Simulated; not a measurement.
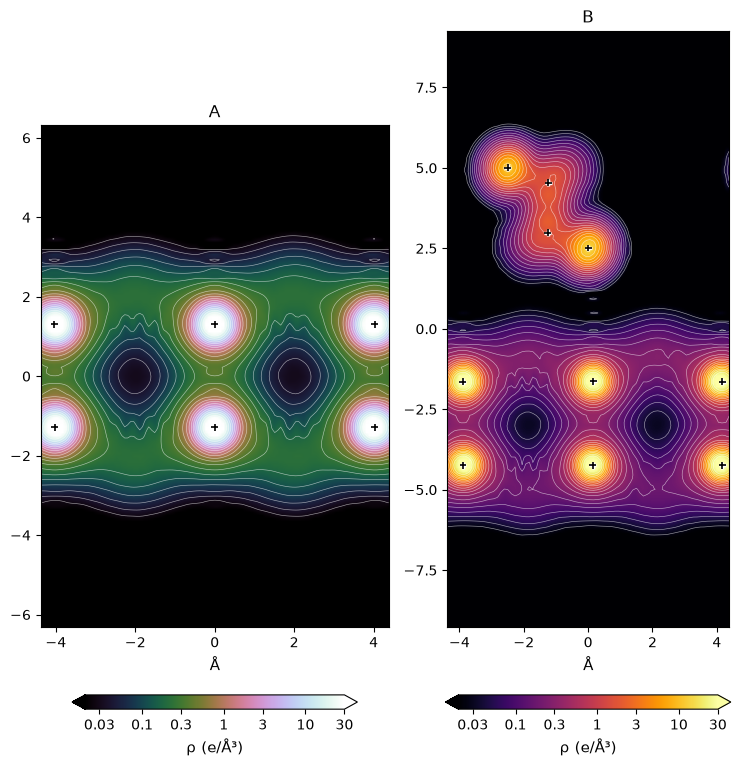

The valence electron density of 2 systems, each on a plane through atoms (crosses mark nuclei in the plane).

Method: DFT PBE+D3(BJ), scalar-relativistic, plane waves, PAW.

System 1: Ge (slab), the (100) plane of the calculation cell, a cut from vacuum to vacuum. 

System 2: Ge8CF3 (slab), the (010) plane of the calculation cell, a cut from vacuum to vacuum. 

```
CELL_PARAMETERS angstrom
8.06015 0.00000 0.00000
-4.03007 6.98029 0.00000
0.00000 0.00000 24.57638
ATOMIC_POSITIONS crystal
Ge 0.66667 0.33333 0.32552
Ge 0.66667 0.83333 0.32552
Ge 0.16667 0.33333 0.32552
Ge 0.16667 0.83333 0.32552
Ge 0.50000 0.50000 0.35899
Ge 0.50000 0.00000 0.35899
Ge 0.00000 0.50000 0.35899
Ge 0.00000 0.00000 0.35899
Ge 0.00208 0.50003 0.46492
Ge 0.00250 0.00334 0.46489
Ge 0.49888 0.49987 0.46486
Ge 0.50094 0.00072 0.46456
Ge 0.83434 0.66788 0.49407
Ge 0.83341 0.16714 0.49712
Ge 0.33475 0.66840 0.49736
Ge 0.33515 0.16724 0.49736
F 0.82623 0.32990 0.73179
C 0.82288 0.48810 0.71636
F 0.97573 0.64266 0.73752
F 0.66239 0.47915 0.73545
C 0.82782 0.50278 0.65285
F 0.98841 0.51210 0.63370
F 0.67508 0.34840 0.63155
F 0.82433 0.66120 0.63767
```

### Which map belongs to which system?

Panel A is system 1, Ge: the plane holds Ge. Ge–Ge (2.60 Å): ρ is about 0.38 e/Å³ halfway. Panel B is system 2, Ge8CF3: the plane holds Ge, C and F. C–F (1.34 Å): ρ at the midpoint is about 2.4 e/Å³.

Wall times: PBE+D3(BJ) single point (16 atoms), 22 s; PBE+D3(BJ) relaxation (24 atoms), 5.2 min. They ran on 4 threads of Intel Xeon Platinum 8259CL (Skylake/Cascade Lake). Launch command: `dft run input.yaml --threads 4 --pin off --max-ram 10240MiB --backend cpu --events-out ev --progress --plain --runs-dir out`. Each time covers all that its run computed. The hosts were shared, and the program was a development build.
